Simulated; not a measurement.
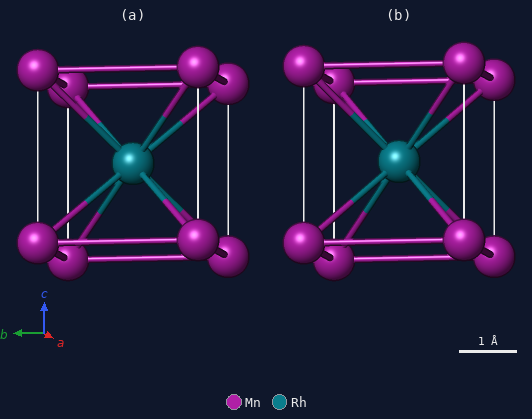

The structure of a crystal of MnRh (set up in P4/mmm) before (left) and after (right) a relaxation, at one scale.

A ball-and-stick model of the cell of the calculation, seen from a free direction.

Case: biaxial strain in the a-b plane of -4.0 %; c and atoms relaxed.

The calculation used DFT r2SCAN, scalar-relativistic, plane waves, PAW.

The input:
```yaml
crystal:
  lattice:
    - [2.9027672058, 0.0, 0.0]
    - [0.0, 2.9027672058, 0.0]
    - [0.0, 0.0, 3.0962850195]
  atoms:
    - { symbol: Mn, position: [0.0, 0.0, 0.0], spin: 4.08 }
    - { symbol: Rh, position: [0.5, 0.5, 0.5], spin: 0.5 }
basis:
  ecutwfc: 500
kpoints:
  mp_grid: { grid: [18, 18, 18] }
hamiltonian:
  xc: r2scan
scf:
  occupations: { method: gaussian, width: 0.1 }
output:
  forces: true
  stress: true
  eigenvalues: true
  populations: true
magnetization:
  spin_polarized: true
relax:
  adjacent_minimum: "off"
  f_tol: 0.008
  max_steps: 40
  cell: { stress_tol: 0.015, fix: [a, b, gamma] }
```

Run as
```bash
dft run input.yaml --threads 1 --pin off --max-ram 2560MiB --backend cpu --events-out ev --progress --plain --runs-dir out
```

What changed between the two?

Answer. The run was cut off at its time limit before it had confirmed the relaxation, so the last structure need not be the relaxed one. No atom moves by more than 0.005 Å relative to the cell. Cell: a = b unchanged at 2.903 Å, c 3.096 → 3.168 Å (+2.3 %). Volume +2.3 %. Near-neighbour distances that change, for instance: Mn1–Rh2 2.571 → 2.593 Å. The space group stays P4/mmm (No. 123). The energy falls by 11.4 meV per cell of the calculation in 3 geometry steps. All forces vanish by symmetry, so only the cell relaxes. The pressure goes from 12.87 to 7.76 GPa.

Timing: a run of the r2SCAN cell relaxation behind this (2 atoms in its input) was stopped at its time limit after 8.5 min of wall time on one thread of Arm Neoverse V1, with a peak memory of 0.94 GiB. The host was shared, and the program was a development build.
